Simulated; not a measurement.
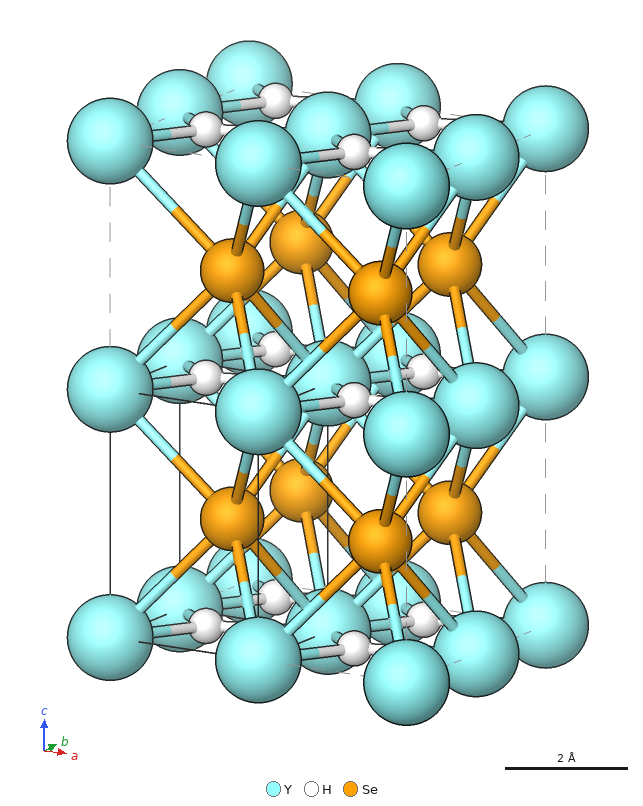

View slightly off an axis, drawn as a ball-and-stick model. The picture spans 2×2×2 cells, one conventional unit cell being drawn with solid lines.

YHSe, space group P-6m2 (No. 187), a = 3.65 Å, b = 3.65 Å, c = 4.11 Å, α = 90.00°, β = 90.00°, γ = 120.00°.

Level of theory: DFT PBEsol, scalar-relativistic, plane waves, PAW. Settings were plane waves up to 420 eV, k-points on a 9×9×8 grid, Gaussian smearing of 0.05 eV, no spin polarisation.

Question: Is it conducting or gapped at this level?

Answer: A semiconductor at this level, with a gap of 2.05 eV on the k-mesh (the true edges may lie between mesh points, so the gap can be somewhat smaller).

Question: What is the computed pressure?

Answer: The computed pressure is 1.6 GPa (compressed: it would expand). The stress isn't hydrostatic: its largest component is 9.8 GPa in size.

Its origin is a structure listed in the Materials Project. The cell was then strained or its atoms displaced on purpose. It was run through an electronic-structure code as a DFT input.

Timing: the PBEsol single point behind this (3 atoms in its input) needed 5.5 s of wall time on one thread (processor not recorded). The program was a development build.
